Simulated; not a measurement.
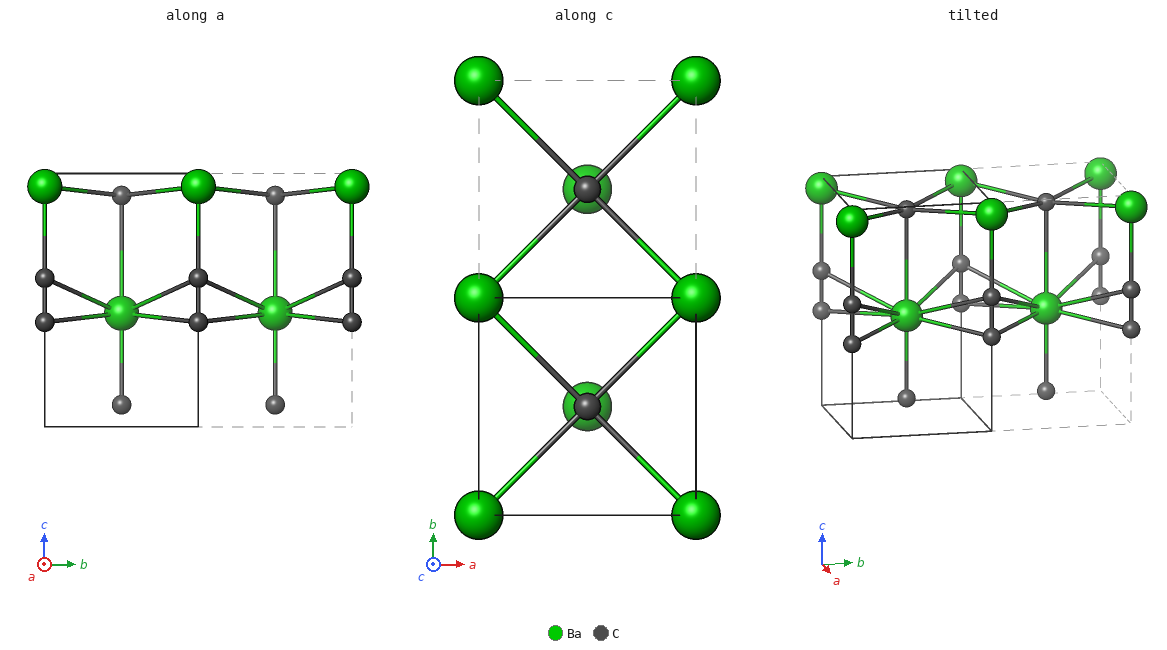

The figure gives a ball-and-stick picture of the atoms, viewed along the a axis, along the c axis and slightly off an axis. The structure is repeated 1×2×1 times; solid lines mark one conventional unit cell.

Describe the crystal.

- The structure is one of BaC2.
- It is body-centred tetragonal, space group I4mm (No. 107).
- Atoms per cell: 6 (2 Ba, 4 C).
- Each Ba atom is coordinated by ten C. C bonds to five Ba and one C.
- The bonds build a three-dimensional framework.

The model was built from a structure listed in the Materials Project. The cell was then strained or its atoms displaced on purpose. A calculation with the program used it as input.

At this level of theory the cell isn't at rest (force components up to 1.8 eV/Å), so its distances can differ from those at equilibrium, the more so the softer the solid.

Timing: the r2SCAN single point behind this (3 atoms in its input) needed 20 s on one thread (processor not recorded). The program was a development build.
